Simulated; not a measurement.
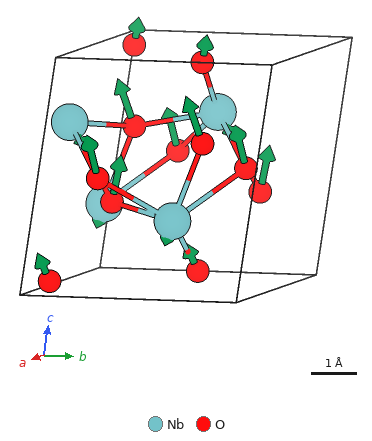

Lattice vibrations of a crystal of Nb$_{2}$O$_{5}$, at the zone centre. The optical levels lie at 98, 169, 227, 255, 262, 332, 345, 402, 406, 458, 477, 517, 525, 558, 664, 684, 726, 736 cm⁻¹. One mode is drawn. The green arrows are the displacements of the atoms (eigenvector over the root of the mass), of arbitrary overall length and sign. The picture is a ball-and-stick view of the conventional cell (2 times the calculation's cell), seen slightly off an axis. Lengths and directions refer to the drawn axes.

All numbers below come from an electronic-structure code, DFT PBEsol, scalar-relativistic, plane waves, PAW. (plane-wave cutoff 420 eV; k-point mesh 8 × 8 × 6; occupations gaussian; smearing width 0.05 eV; no spin polarisation)

Frequencies are those without the non-analytic (LO–TO) term.

Which of these frequencies is the drawn mode's?

The level at 406 cm⁻¹. This is the B mode, optical level 9 of 18, counted from below, infrared- and Raman-active by symmetry. The kinetic energy is shared as O 70 %, Nb 30 %.

Run time: the PBEsol phonon run behind this took 8.1 min (wall time) on 2 threads of Arm Neoverse V2, with a peak memory of 0.71 GiB. Launch command: `dft run input.yaml --threads 2 --pin off --max-ram 5120MiB --backend cpu --events-out ev --progress --plain --runs-dir out`. The host was shared with other jobs. The program was a development build.
